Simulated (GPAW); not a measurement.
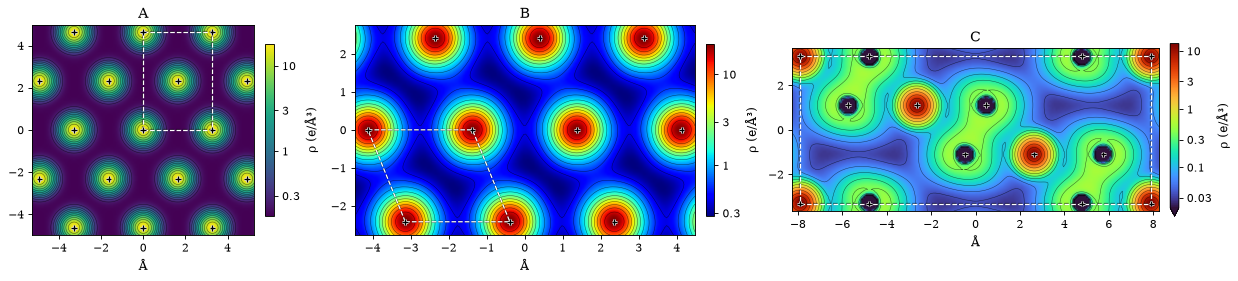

The valence electron density of 3 systems, each on a plane through atoms (crosses mark nuclei in the plane).

The calculation used Kohn-Sham DFT of a periodic cell, PBE, GPAW PAW data sets (gpaw-data 1.2.1) in GPAW 26.7.0.

System 1: CaSi$_{2}$, the (110) plane of the conventional cell. Space group R-3m; a cell that goes back to a database of computed crystals (as listed there, or changed since), not necessarily the ambient phase.

```
CELL_PARAMETERS angstrom
3.83826 0.00000 0.00000
-1.91913 3.32403 0.00000
0.00000 0.00000 15.83554
ATOMIC_POSITIONS crystal
Ca 0.00000 0.00000 0.00000
Ca 0.66667 0.33333 0.33333
Ca 0.33333 0.66667 0.66667
Si 0.00000 0.00000 0.19684
Si 0.66667 0.33333 0.53017
Si 0.33333 0.66667 0.86351
Si 0.66667 0.33333 0.13649
Si 0.33333 0.66667 0.46983
Si 0.00000 0.00000 0.80316
```

System 2: Ir, the (110) plane of the conventional cell. Space group P-1; computed pressure about 27 GPa in this cell.

System 3: Ti, the (101̄) plane of the conventional cell. Space group Im-3m; computed pressure about −3 GPa in this cell.

```
CELL_PARAMETERS angstrom
3.28200 0.00000 0.00000
0.00000 3.28200 0.00000
0.00000 0.00000 3.28200
ATOMIC_POSITIONS crystal
Ti 0.00000 0.00000 0.00000
Ti 0.50000 0.50000 0.50000
```

> Which map belongs to which system?

Panel A is system 3, Ti: the plane holds Ti. Ti–Ti (2.84 Å): ρ at the midpoint is about 0.19 e/Å³. Panel B is system 2, Ir: the plane holds Ir. Ir–Ir (2.61 Å): ρ is about 0.54 e/Å³ halfway. Panel C is system 1, CaSi$_{2}$: the plane holds Ca and Si. Si–Si (2.41 Å): the density is about 0.5 e/Å³ at the midpoint.

Time and hardware: 3 timed runs behind this took 13 s to 2.1 min of wall time each, on one thread of Arm Neoverse V1. The hosts were shared with other jobs, which can slow a run.
